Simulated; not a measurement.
System: Ti₁₂H₂CO (slab).

Input file:

```
crystal:
  lattice:
    - [5.7102790045, 0.0, 0.0]
    - [-2.8551395022, 4.9452466806, 0.0]
    - [0.0, 0.0, 22.6624232833]
  atoms:
    - { symbol: Ti, position: [0.3333333333, 0.1666666667, 0.3530072623] }
    - { symbol: Ti, position: [0.3333333333, 0.6666666667, 0.3530072623] }
    - { symbol: Ti, position: [0.8333333333, 0.1666666667, 0.3530072623] }
    - { symbol: Ti, position: [0.8333333333, 0.6666666667, 0.3530072623] }
    - { symbol: Ti, position: [0.6666666667, 0.3333333333, 0.4521483074] }
    - { symbol: Ti, position: [0.6666666667, 0.8333333333, 0.4521483074] }
    - { symbol: Ti, position: [0.1666666667, 0.3333333333, 0.4521483074] }
    - { symbol: Ti, position: [0.1666666667, 0.8333333333, 0.4521483074] }
    - { symbol: Ti, position: [0.0, 0.5, 0.5510881072] }
    - { symbol: Ti, position: [0.0, 0.0, 0.5510881072] }
    - { symbol: Ti, position: [0.5, 0.5, 0.5510881072] }
    - { symbol: Ti, position: [0.5, 0.0, 0.5510881072] }
    - { symbol: C, position: [0.0, 0.5, 0.6905259758] }
    - { symbol: O, position: [-0.1622677104, 0.5796720404, 0.6905259758] }
    - { symbol: H, position: [-0.070848864, 0.2848563042, 0.6905259758] }
    - { symbol: H, position: [0.2151476128, 0.6442925316, 0.6905259758] }
basis:
  ecutwfc: 420
kpoints:
  mp_grid: { grid: [4, 4, 1] }
hamiltonian:
  xc: pbe
  dispersion: d3bj
scf:
  occupations: { method: gaussian, width: 0.1 }
output:
  forces: true
  eigenvalues: true
  write_density: true
  write_potential: true
  elf: true
  volumetric_format: npy
relax:
  adjacent_minimum: "off"
  f_tol: 0.04
  max_steps: 100
  constraints: [{ sites: [0, 1, 2, 3] }]
efield:
  axis: 3
  dipole_correction: true
  ramp_width: 0.04
```

Run with:

```sh
dft run input.yaml --threads 4 --pin off --max-ram 10240MiB --backend cpu --events-out ev --progress --plain --runs-dir out
```

The fields are those of the relaxed geometry.

Computed without spin polarisation.

The calculation used DFT PBE+D3(BJ), scalar-relativistic, plane waves, PAW.

### Predict the valence pseudo-density and electron localisation function between the atoms.

C–O (1.45 Å): ρ at the midpoint is about 1.8 e/Å³; the ELF peaks at about 0.85 between the atoms.
Ti–C (2.13 Å): the density is about 0.59 e/Å³ at the midpoint; the ELF peaks at about 0.85 in the valence shell of C, 0.7 Å from its nucleus, and is about 0.35 at the midpoint.
Ti–Ti (2.68 Å): ρ at the midpoint is about 0.24 e/Å³; the ELF is about 0.20 at the midpoint; no shared electron pair shows on this line.
Ti–O (2.09 Å): ρ is about 0.49 e/Å³ halfway; the ELF peaks at about 0.80 in the valence shell of O, 0.6 Å from its nucleus, and is about 0.10 at the midpoint (no localised pair shows between them).

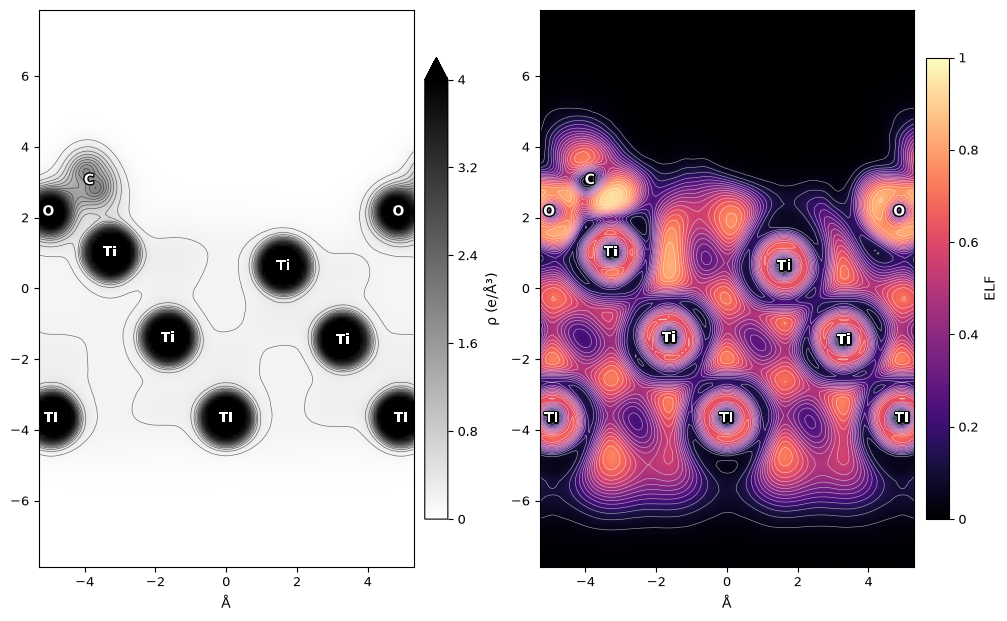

Computed valence pseudo-density and electron localisation function on the (110) plane of the calculation cell, a cut from vacuum to vacuum, in this order. 

Core electrons are frozen (PAW), and the valence fields are smoothed inside the atomic spheres.

Run time: the PBE+D3(BJ) relaxation behind this (16 atoms in its input) took 5.2 min of wall time on 4 threads of Arm Neoverse V2, with a peak memory of 1.7 GiB. The host was shared, and the program was a development build.
